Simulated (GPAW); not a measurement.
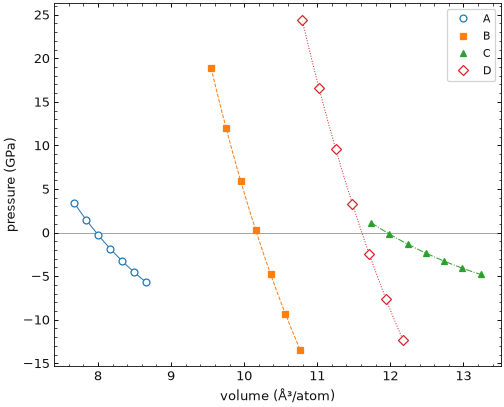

The plot gives the computed pressure against volume, with one curve for each compound, for HfN, LiF, NaF and TiC (all in space group Fm-3m (No. 225)). The labels are replaced by letters.

Computed with GPAW 26.7.0: PAW DFT in plane waves, on a grid or in atomic orbitals, no spin polarisation; energies at scaled volumes of the given cell, shape and fractions fixed, counted from the fit's minimum, third-order Birch-Murnaghan fit. Level: r2SCAN.

occupations Fermi–Dirac; smearing width 0.05 eV; potentials GPAW PAW data sets (gpaw data 1.2.1); wave cutoff 800 eV.

**Which letter stands for which compound?**

A: LiF; B: TiC; C: NaF; D: HfN.

Caveats: the fit and the printed pressures may not fully agree, or the minimum may lie near the end of the range.

Cost: 4 timed runs behind this (r2SCAN equation of state; inputs of 2 atoms) needed 4 to 11 min of wall time each, on one thread of various AMD EPYC, Arm Neoverse and Intel Xeon processors. The hosts were shared, so the times are rough.
